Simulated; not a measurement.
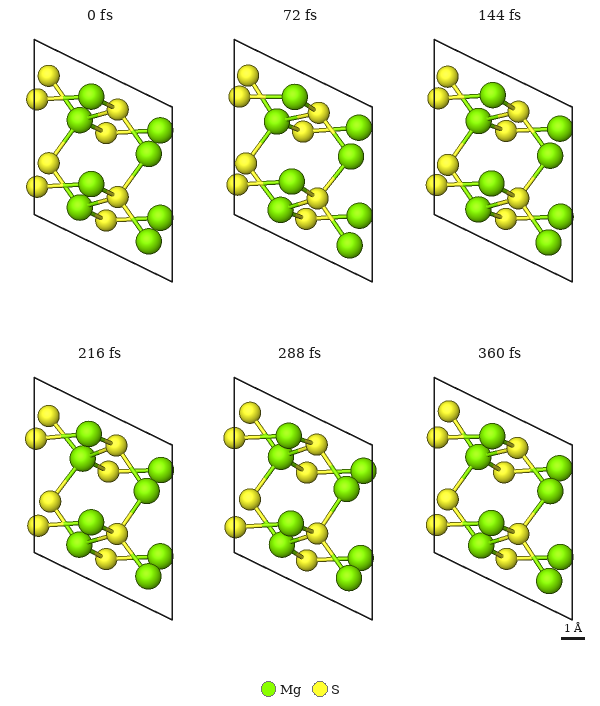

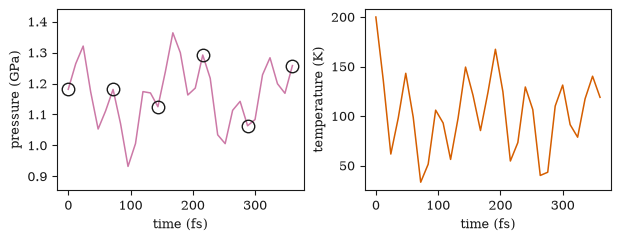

First-principles dynamics of a 16-atom cell of MgS (set up in P6_3mc), 360 fs long. Frames and the history of the run. The picture is a ball-and-stick view of the reduced simulation cell, seen along the a axis. Bonds to atoms that aren't drawn are left out. Lengths and directions refer to the drawn axes.

Method: DFT PBE, scalar-relativistic, plane waves, PAW. Set-up: plane-wave cutoff 420 eV; k-point mesh 2 × 2 × 2; Fermi-Dirac smearing 0.02 eV; constant energy (NVE); velocities drawn for 200 K; time step 12 fs.

What do the frames and curves show?

Over the second half the temperature averages 103 K (spread ±35 K). The first frame carries almost no forces, so kinetic energy first flows into potential energy: the temperature drops from 200 to 62 K within 24 fs, and without a thermostat its mean stays below the start. The potential energy in the second half lies on average 13.0 meV per atom above the first frame. The mean pressure there is 1.2 GPa. Root-mean-square distances from the starting positions over the second half, with the common drift of all atoms taken out: Mg 0.10 Å, S 0.10 Å. That is small against the typical shortest distance between atoms in the first frame, about 2.4 Å: the atoms vibrate about their sites and the arrangement holds. The total energy stays between 0 and 2.4 meV per atom of its start. A straight-line fit has a slope that amounts to +0.089 meV per atom over 360 fs (0.7 % of the mean kinetic energy), and the ripple about it is 13 % of the kinetic energy's fluctuation. That is tolerable for a short run, though not tight (an offset or drift over 2 % of the kinetic energy, or a ripple over 7 %). The time step of 12 fs is long for the fastest vibrations here (lightest element magnesium).

Time and hardware: the PBE dynamics run behind this (16 atoms in its input) took 72 s of wall time on 4 threads (processor not recorded). The command was `dft run input.yaml --threads 4 --pin off --max-ram 5120MiB --backend cpu --events-out ev --progress --plain --runs-dir out`. The program was a development build.
